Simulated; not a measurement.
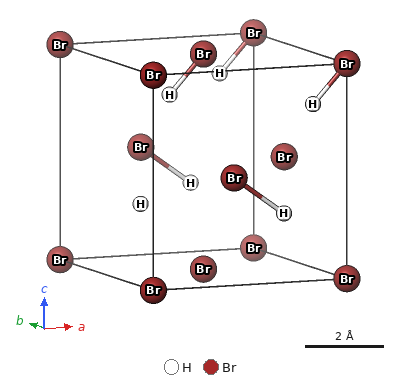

Ball-and-stick representation of a periodic structure, projected slightly off an axis. Thin lines show the conventional unit cell, with boundary atoms drawn in all their periodic places.

The cell is given by a = 5.44 Å, b = 6.12 Å, c = 5.61 Å, α = 90.00°, β = 90.00°, γ = 90.00°.

Treated as bonds: Br–H up to 1.81 Å (cut-off distances).

Q: Read off the composition.

A: HBr. The cell holds 4 H, 4 Br, counting shared atoms by their share.

Q: Give the space group.

A: Cm (No. 8), with H on 2a, H on 2a, Br on 2a and Br on 2a.

Q: What is the coordination of Br?

A: Each Br has one H at about 1.4 to 1.7 Å.

Q: What extended units do the bonds make?

A: The bonds build separate HBr groups.

Origin of the cell: a structure as deposited in the Crystallography Open Database. The cell was then strained or its atoms displaced on purpose. It went into a calculation with the program.

At this level of theory the cell isn't at rest (force components up to 2.5 eV/Å), so its distances can differ from those at equilibrium, the more so the softer the solid.

The PBEsol single point behind this (4 atoms in its input) needed 6.4 s (wall time) on one thread (processor not recorded). The command was `dft run input.yaml --threads 1 --pin off --max-ram 1228MiB --backend cpu --events-out ev --progress --plain --runs-dir out`. The program was a development build.
